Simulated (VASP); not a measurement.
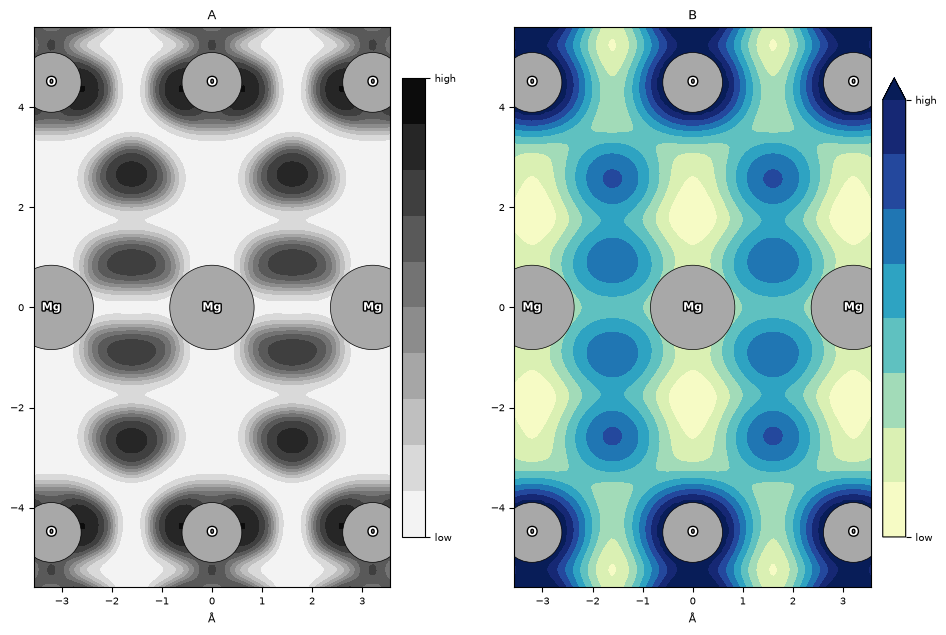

MgO2: 2 fields on the (010) plane of the conventional cell, with unlabelled colour scales. Grey discs cover the atomic cores.

Space group R-3m; a structure from a database of computed crystals, not necessarily the ambient phase; computed pressure about −5 GPa in this cell.

Method: VASP 6.6.1, Kohn-Sham DFT of a periodic cell, PBEsol, VASP PAW PBE potentials, recommended.

```yaml
crystal:
  lattice:
    - [3.20952, 0.00000, 0.00000]
    - [-1.60476, 2.77953, 0.00000]
    - [0.00000, 0.00000, 10.48194]
  atoms:
    - { symbol: Mg, position: [0.00000, 0.00000, 0.00000] }
    - { symbol: Mg, position: [0.66667, 0.33333, 0.33333] }
    - { symbol: Mg, position: [0.33333, 0.66667, 0.66667] }
    - { symbol: O, position: [0.33333, 0.66667, 0.23788] }
    - { symbol: O, position: [0.00000, 0.00000, 0.57121] }
    - { symbol: O, position: [0.66667, 0.33333, 0.90455] }
    - { symbol: O, position: [0.33333, 0.66667, 0.09545] }
    - { symbol: O, position: [0.00000, 0.00000, 0.42879] }
    - { symbol: O, position: [0.66667, 0.33333, 0.76212] }
```

The panels show electron localisation function and valence pseudo-density in some order. Assign them.

Panel A: electron localisation function. Panel B: valence pseudo-density.

Time and hardware: the PBEsol single point behind this (3 atoms in its input) took 47 s (wall time) on one MPI rank of Intel Xeon Platinum 8488C (Sapphire Rapids). The command was `mpirun -np 1 vasp_std > vasp.out`. The host was shared with other jobs.
